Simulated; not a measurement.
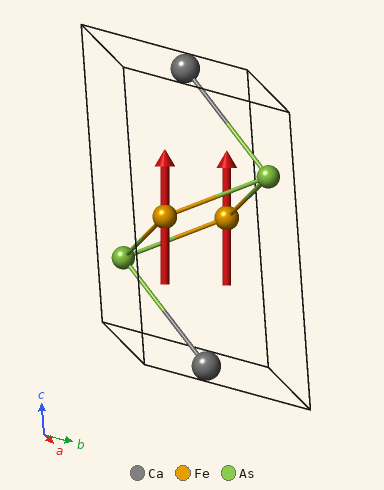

The image is a ball-and-stick drawing of a crystal, viewed slightly off an axis. The frame is the cell (the run's own, in a reduced setting); atoms at its boundary are shown with their periodic copies. Arrows are the site magnetic moments above 0.25 μB (those induced on non-metal atoms are left out); longer means larger, and red and blue are up and down (without spin-orbit coupling the axis itself is arbitrary).

This is the state reached for CaFe2As2. The calculation used DFT PBE, scalar-relativistic, plane waves, PAW, with a kinetic-energy cutoff of 420 eV, k-points about 0.17 Å⁻¹ apart, Gaussian smearing of 0.1 eV, collinear spins.

Classify the order and state the moments.

Ferromagnetic (within this cell). Site moments: 2 Fe +2.3 μB. The net spin moment of the whole cell is 4.8 μB.

Provenance: a structure listed in the Materials Project. Atoms and cell were optimised with the program, DFT PBE, scalar-relativistic, plane waves, PAW.

Run time: the PBE cell relaxation behind this (5 atoms in its input) took 13 min (wall time) on one thread of Arm Neoverse V1, with a peak memory of 1.1 GiB. The host was shared, and the program was a development build.
